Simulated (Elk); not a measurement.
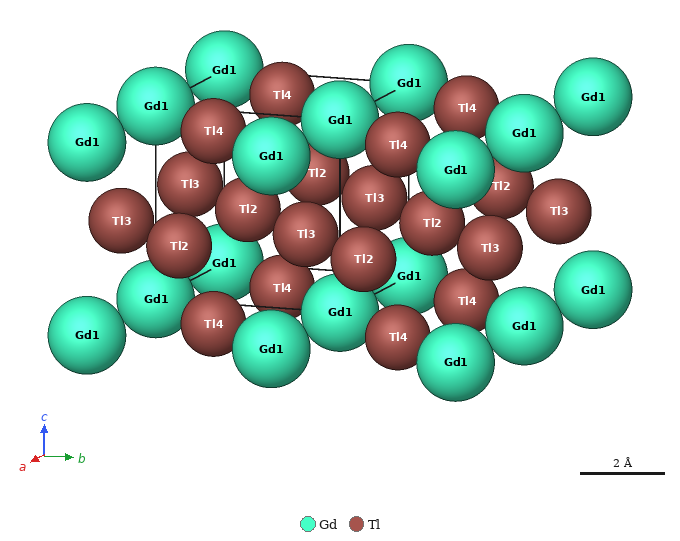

**Figure 1.** The input geometry (spheres-only view of the cell of the calculation, repeated 2 × 2 × 1, seen slightly off an axis; atoms are numbered from 1 in the order of the input). An atom can appear more than once, as a periodic image.

**Single-point calculation of GdTl₃ (part 1 of 2)**

GdTl₃ (Pm-3m, 4 atoms in the cell), computed with DFT, PBE, all-electron APW+lo, Dirac cores, scalar-relativistic bands, spin-polarised (Elk 11.2.3 (patched build)).

The structure derives from an entry of the Crystallography Open Database. It belongs to a series of runs on one base structure; here: magnetic structure factors without spin-orbit coupling, Elk.

## Input (elk.in)
```
tasks
  0
  195
  196

xctype
  20

rgkmax
  7.5

gmaxvr
  14.0

lmaxapw
  9

lmaxo
  7

lmaxi
  2

nrmtscf
  1.5

nempty
  14

epspot
  1e-06

epsengy
  1e-05

maxscl
  160

lradstp
  4

swidth
  0.0018375

hmaxvr
  6.0

reducebf
  0.5

spinpol
  .true.

sppath
  './'

avec
  8.86281552449 0.00000000000 0.00000000000
  0.00000000000 8.86281552449 0.00000000000
  0.00000000000 0.00000000000 8.86281552449

atoms
  2
  'Gd.in'
  1
  0.000000000000 0.000000000000 0.000000000000   0.00000 0.00000 -0.50000
  'Tl.in'
  3
  0.000000000000 0.500000000000 0.500000000000   0.00000 0.00000 0.00000
  0.500000000000 0.000000000000 0.500000000000   0.00000 0.00000 0.00000
  0.500000000000 0.500000000000 0.000000000000   0.00000 0.00000 0.00000

ngridk
  6 6 6
```

Hardware: 2 threads of Intel Xeon (Granite Rapids), 32 GiB of memory available, shared host.

Launch command:
```bash
OMP_NUM_THREADS=2 elk
```

## Standard output
```
┌─────────────────────────────────┐
│ Elk code version 11.2.3 started │
└─────────────────────────────────┘

Info(readinput): the functional depends on the density's gradient
 twice the muffin-tin radial points are taken where nrmtscf is not given

┌──────────────────┐
│ Current task : 0 │
└──────────────────┘

┌────────────────────┐
│ Current task : 195 │
└────────────────────┘

Info(sfacrho): density structure factors written to SFACRHO.OUT

 Energy window :   -1100000.000       1100000.000

┌────────────────────┐
│ Current task : 196 │
└────────────────────┘

Info(sfacmag): magnetic structure factors written to SFACMAG_j.OUT
 for magnetic components j =  1
 (this corresponds to the z-component of the magnetisation)

 Energy window :   -1100000.000       1100000.000

┌──────────────────┐
│ Elk code stopped │
└──────────────────┘
```

## INFO.OUT (set-up, first and last loops)
```
┌─────────────────────────┐
│ Elk code version 11.2.3 │
└─────────────────────────┘

All units are atomic (Hartree, Bohr, etc.)

┌─────────────────────────────────────────────────┐
│ Ground-state run starting from atomic densities │
└─────────────────────────────────────────────────┘

Lattice vectors :
   8.862815524       0.000000000       0.000000000
   0.000000000       8.862815524       0.000000000
   0.000000000       0.000000000       8.862815524

Reciprocal lattice vectors :
  0.7089378415       0.000000000       0.000000000
   0.000000000      0.7089378415       0.000000000
   0.000000000       0.000000000      0.7089378415

Unit cell volume      :    696.1697194
Brillouin zone volume :   0.3563070995

Muffin-tin inner radius fraction :   0.1000000000E-01

Nuclei treated as point charges

Species : 1 (Gd)
 parameters loaded from : Gd.in
 name : gadolinium
 nuclear charge    :   -64.00000000
 electronic charge :    64.00000000
 atomic mass :    286649.2145
 muffin-tin radius :    2.800000000
 number of radial points in muffin-tin :   1049
 inner part over the whole radius :   0.9701554037E-02
 number on inner part of muffin-tin    :    757
 approximate nuclear radius :   0.9600684756E-04
 number of mesh points to nuclear radius :    401
 atomic positions (lattice), magnetic fields (Cartesian) :
  1 :   0.00000000  0.00000000  0.00000000    0.00000000  0.00000000 -0.50000000

Species : 2 (Tl)
 parameters loaded from : Tl.in
 name : thallium
 nuclear charge    :   -81.00000000
 electronic charge :    81.00000000
 atomic mass :    372567.9643
 muffin-tin radius :    2.800000000
 number of radial points in muffin-tin :   1049
 inner part over the whole radius :   0.9388339057E-02
 number on inner part of muffin-tin    :    757
 approximate nuclear radius :   0.1043008296E-03
 number of mesh points to nuclear radius :    411
 atomic positions (lattice), magnetic fields (Cartesian) :
  1 :   0.00000000  0.50000000  0.50000000    0.00000000  0.00000000  0.00000000
  2 :   0.50000000  0.00000000  0.50000000    0.00000000  0.00000000  0.00000000
  3 :   0.50000000  0.50000000  0.00000000    0.00000000  0.00000000  0.00000000

Total number of atoms per unit cell :    4
Total muffin-tin volume :    367.8092903
 ratio of muffin-tin to unit cell volume :   0.5283327902

Spin treatment :
 spin-polarised
 global magnetic field (Cartesian) :    0.000000000       0.000000000       0.000000000
 collinear magnetisation in z-direction

Number of Bravais lattice symmetries :   48
Number of crystal symmetries         :   48
Crystal has inversion symmetry
Real symmetric eigensolver will be used

k-point grid :      6     6     6
k-point offset :    0.000000000       0.000000000       0.000000000
k-point set is reduced with full crystal symmetry group
Total number of k-points :       20

Muffin-tin radius times maximum |G+k| :    7.500000000
 using average radius
Maximum |G+k| for APW functions       :    2.678571429
Maximum (1/2)|G+k|²                   :    3.587372449
Maximum |G| for potential and density :    14.00000000
Constant for pseudocharge density :   10
 order of it for each species :   17  17
 order of it for pair densities of each species (exact exchange by exxq0 0: 18) :   11  11
Radial integration step length :    4

G-vector grid sizes :     40    40    40
Number of G-vectors :    32231

Maximum angular momentum used for
 APW functions            :    9
 outer part of muffin-tin :    7
 inner part of muffin-tin :    2

Total nuclear charge    :   -307.0000000
Total core charge       :    232.0000000
Total valence charge    :    75.00000000
Total excess charge     :    0.000000000
Total electronic charge :    307.0000000

Effective Wigner radius, rₛ :   0.8150095822

Number of empty states         :     56
Total number of valence states :    188
Total number of core states    :    232

Third-order local-orbitals added for an l without core states : T
Total number of local-orbitals :     85

Exchange-correlation functional :     20     0     0
 Perdew-Burke-Ernzerhof, Phys. Rev. Lett. 77, 3865 (1996)
 gradient requirement :    1
 generalised gradient approximation (GGA)

Smearing type :    3
 Fermi-Dirac
Smearing width :   0.1837500000E-02
Effective electronic temperature (K) :    580.2366081

Mixing type :    3
 Broyden mixing, J. Phys. A: Math. Gen. 17, L317 (1984)

Kohn-Sham potential initialised from atomic data

┌──────────────────────────────┐
│ Self-consistent loop started │
└──────────────────────────────┘

┌─────────────────┐
│ Loop number : 1 │
└─────────────────┘

Energies :
 Fermi                       :     0.81834374458443E-01
 sum of occupied eigenvalues :     -44545.684331074
 electron kinetic            :      82883.442764774
 core electron kinetic       :      81941.249721284
 Coulomb                     :     -153629.00345883
 Coulomb potential           :     -125469.69468219
 nuclear-nuclear             :     -6122.1171078154
 electron-nuclear            :     -169667.81593624
 Hartree                     :      22160.929585233
 Madelung                    :     -90894.156117734
 xc potential                :     -1959.0872337134
 xc effective B-field        :    -0.22978100860491
 external B-field            :      0.0000000000000
 exchange                    :     -1380.8207161968
 correlation                 :     -18.679505032117
 electron entropic           :    -0.82097295952653E-02
 total energy                :     -72145.069125011
 (external B-field energy excluded from total)

Charges :
 core                        :    232.0000000
 valence                     :    75.00000000
 interstitial                :    4.826244959
 muffin-tins (core leakage)
  species : 1 (Gd)
   atom 1                    :    64.37417533     (  0.8989799262E-05)
  species : 2 (Tl)
   atom 1                    :    79.26652657     (  0.3798609851E-04)
   atom 2                    :    79.26652657     (  0.3798609851E-04)
   atom 3                    :    79.26652657     (  0.3798609851E-04)
 total in muffin-tins        :    302.1737550
 total calculated charge     :    306.9995429
 total charge                :    307.0000000
 error                       :   0.4570534163E-03

Moments :
 interstitial                :   0.7012768211E-01
 muffin-tins
  species : 1 (Gd)
   atom 1                    :    4.195335756
  species : 2 (Tl)
   atom 1                    :  -0.1385953376E-02
   atom 2                    :  -0.1385953376E-02
   atom 3                    :  -0.1385953376E-02
 total in muffin-tins        :    4.191177896
 total moment                :    4.261305578

┌─────────────────┐
│ Loop number : 2 │
└─────────────────┘

Energies :
 Fermi                       :     0.98642599962688E-01
 sum of occupied eigenvalues :     -44544.556658082
 electron kinetic            :      82861.354873711
 core electron kinetic       :      81942.969400113
 Coulomb                     :     -153608.49382661
 Coulomb potential           :     -125510.18350818
 nuclear-nuclear             :     -6122.1171078154
 electron-nuclear            :     -169586.15098559
 Hartree                     :      22099.774266790
 Madelung                    :     -90853.402072522
 xc potential                :     -1895.2697426802
 xc effective B-field        :    -0.41047820465795
 external B-field            :      0.0000000000000
 exchange                    :     -1379.0243038984
 correlation                 :     -18.652632679843
 electron entropic           :    -0.57961287375529E-02
 total energy                :     -72144.821685607
 (external B-field energy excluded from total)

Charges :
 core                        :    232.0000000
 valence                     :    75.00000000
 interstitial                :    5.414973226
 muffin-tins (core leakage)
  species : 1 (Gd)
   atom 1                    :    63.26966348     (  0.9219920976E-05)
  species : 2 (Tl)
   atom 1                    :    79.43845443     (  0.3791162177E-04)
   atom 2                    :    79.43845443     (  0.3791162177E-04)
   atom 3                    :    79.43845443     (  0.3791162177E-04)
 total in muffin-tins        :    301.5850268
 total calculated charge     :    306.9995633
 total charge                :    307.0000000
 error                       :   0.4367183670E-03

Moments :
 interstitial                :   0.1352179724
 muffin-tins
  species : 1 (Gd)
   atom 1                    :    5.599861386
  species : 2 (Tl)
   atom 1                    :   0.7156538991E-02
   atom 2                    :   0.7156538991E-02
   atom 3                    :   0.7156538991E-02
 total in muffin-tins        :    5.621331003
 total moment                :    5.756548975

RMS change in Kohn-Sham potential (target) :    1.420257311     (  0.1000000000E-05)
Absolute change in total energy (target)   :   0.2474394037     (  0.1000000000E-04)

[... loops left out ...]

┌──────────────────┐
│ Loop number : 27 │
└──────────────────┘

Energies :
 Fermi                       :     0.26190626071105
 sum of occupied eigenvalues :     -44514.844410007
 electron kinetic            :      82846.712352038
 core electron kinetic       :      81943.266375102
 Coulomb                     :     -153596.53619131
 Coulomb potential           :     -125534.23605458
 nuclear-nuclear             :     -6122.1171078154
 electron-nuclear            :     -169537.29551618
 Hartree                     :      22062.876432681
 Madelung                    :     -90829.418164022
 xc potential                :     -1826.6677883623
 xc effective B-field        :    -0.65291547026902
 external B-field            :      0.0000000000000
 exchange                    :     -1377.8415200623
 correlation                 :     -18.627987253240
 electron entropic           :    -0.67645449524032E-03
 total energy                :     -72146.294023045
 (external B-field energy excluded from total)
```

Run time: the Elk run behind this (4 atoms in its input) took 2.1 min of wall time on 2 threads of Intel Xeon 6975P-C (Granite Rapids). The machine was shared with other jobs, which can slow a run.
